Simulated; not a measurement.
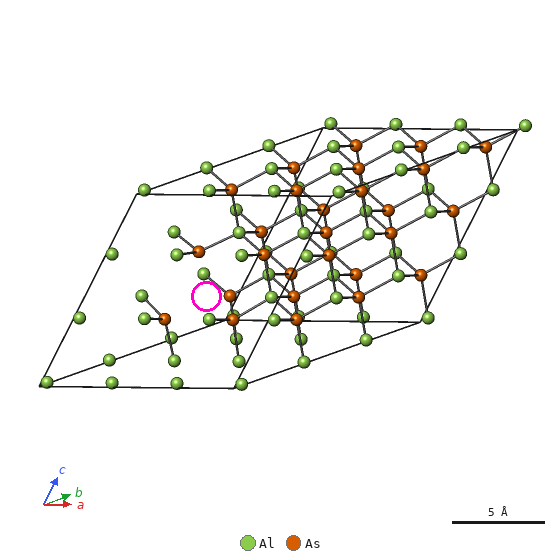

Ball-and-stick model, viewed from a general direction. The edges of the supercell are marked. The host is AlAs, in a cell of 54 sites, and the cell is neutral. A ring marks the defect's site.

What imperfection does the supercell contain?

Answer. An aluminium vacancy. Around the empty site lie four As at about 2.6 Å.

Theory: DFT PBE, scalar-relativistic, plane waves, PAW. Numerical settings: E_cut = 420 eV, the zone sampled with 1×1×1 points, Gaussian smearing of 0.01 eV, collinear spins.

Does the calculation give a net moment?

Answer. Yes, a net moment of 3.0 μB per cell in this solution.

The atoms were relaxed in the host's cell with DFT PBE, scalar-relativistic, plane waves, PAW.

Time and hardware: the PBE relaxation behind this (53 atoms in its input) took 43 s on 4 threads of virtual AMD Turin (Zen 5), with a peak memory of 2.5 GiB. The machine was shared with other jobs. The program was a development build.
